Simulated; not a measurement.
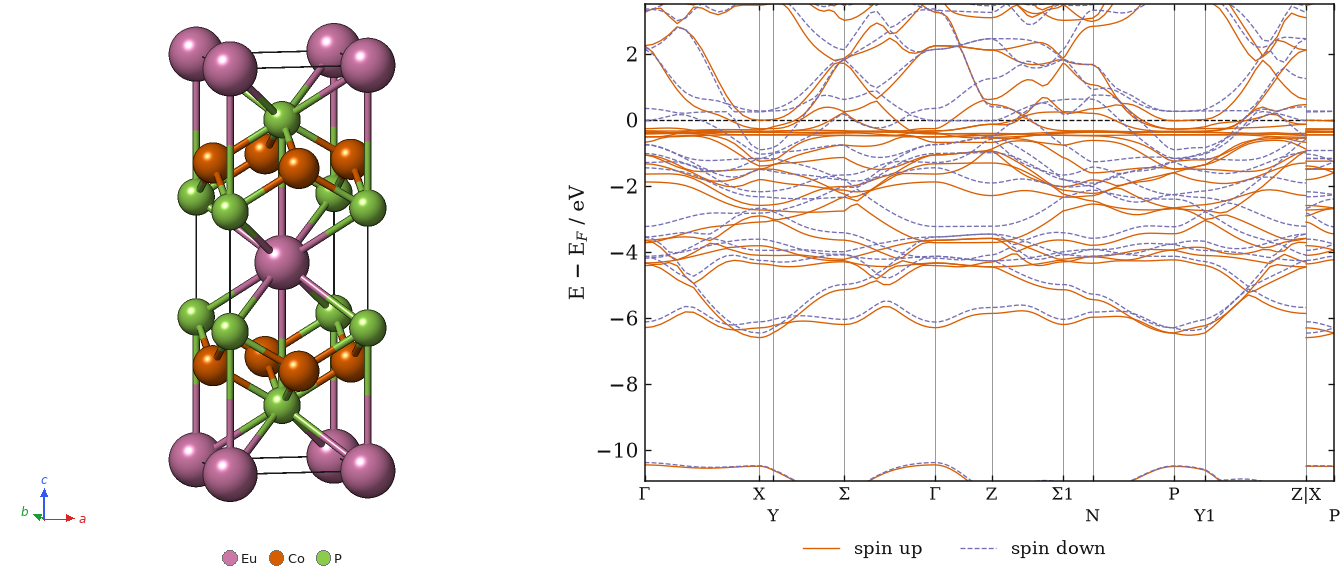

Describe the figure.

Band structure of EuCo$_{2}$P$_{2}$, space group I4/mmm (No. 139), 5 atoms in the primitive cell (a = 3.782 Å, c = 10.870 Å (tetragonal axes)), beside the structure. Computed with an electronic-structure code: LDA, built-in PAW, collinear spin, ferromagnetic start, no spin-orbit coupling, 10×10×10 k mesh, 420 eV cutoff, Fermi-Dirac smearing of 0.05 eV. Energies are counted from the Fermi level.

A metal: bands cross the Fermi level along this path. 4 bands within 1.5 eV of the Fermi level are narrower than 0.3 eV along the path; they lie between −0.5 and −0.3 eV and signal localised states.

The run ends ferromagnetic, with 7.66 μB a cell. Without U or exact exchange the open f shell lies at the Fermi level, which spoils levels, moments and volumes. Spin-orbit coupling is left out, which matters for Eu. The magnetic state is the one that this start led to; another may lie lower. The PAW data sets were made with another functional. The cell is at −8 GPa in this functional. The cell is a database's computed one. In reduced coordinates of the cell that was run, X is (0, 0, 0.5), Y is (−0.061, 0.061, 0.5), Σ is (−0.28, 0.28, 0.28), Z is (0.5, 0.5, −0.5), Σ1 is (0.28, 0.72, −0.28), N is (0, 0.5, 0), P is (0.25, 0.25, 0.25) and Y1 is (0.5, 0.5, −0.061).

Cost: the LDA band structure behind this (5 atoms in its input) took 16 s on 2 threads of AMD EPYC 9R45 (Zen 5), with a peak memory of 0.86 GiB. The command was `dft run input.yaml --threads 2 --pin off --max-ram 5632MiB --backend cpu --events-out ev --progress --plain --runs-dir out`. The host was shared, so the time is rough. The program was a development build.
